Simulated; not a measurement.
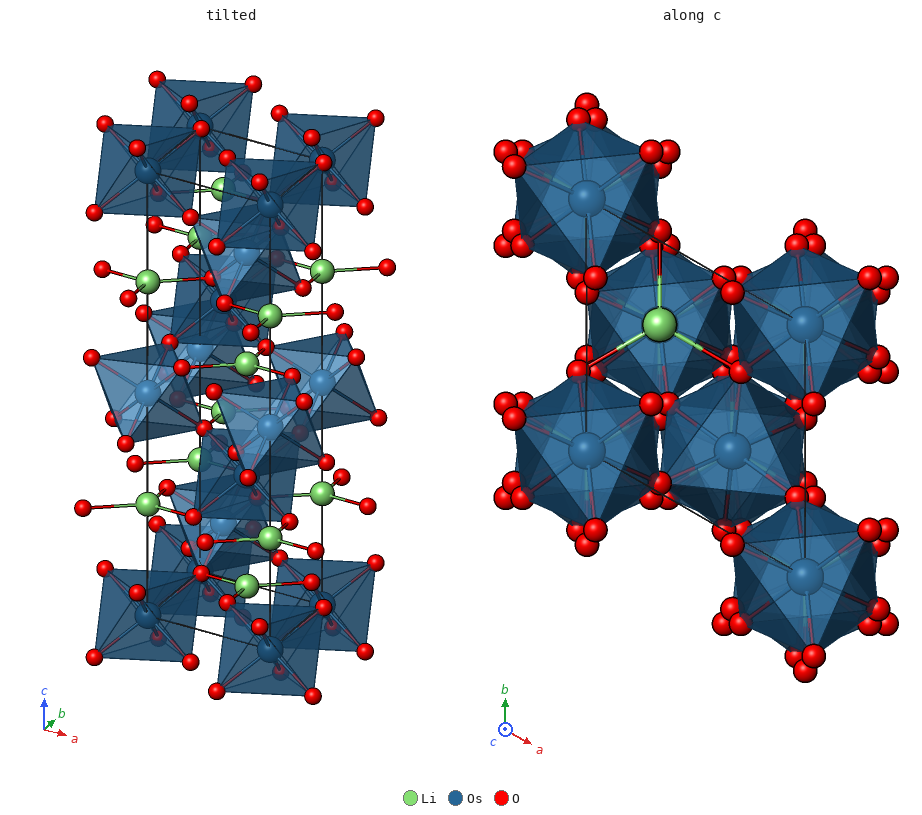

Polyhedral drawing of the structure, looking slightly off an axis and along the c axis. The conventional unit cell is outlined; an atom on or near a face, edge or corner is repeated at each equivalent position. A few atoms beyond the faces are included.

The composition is LiOsO3.

What does the coordination shell of Li look like?

Three O in a trigonal planar arrangement.

Describe the environment of the Os atoms.

Six O in an octahedral arrangement.

In how many dimensions do the bonds extend?

The bonds build a three-dimensional framework.

What polyhedra appear, and what do they share?

The polyhedra are OsO6 octahedra; they share corners.

Origin of the cell: a structure listed in the Materials Project. Earlier steps of the study may have refined or changed the cell and positions. The program was used for an electronic-structure calculation on it.

The r2SCAN single point behind this (10 atoms in its input) took 4.4 min on 2 threads of Arm Neoverse N1, with a peak memory of 1.4 GiB. The host was shared with other jobs. The program was a development build.
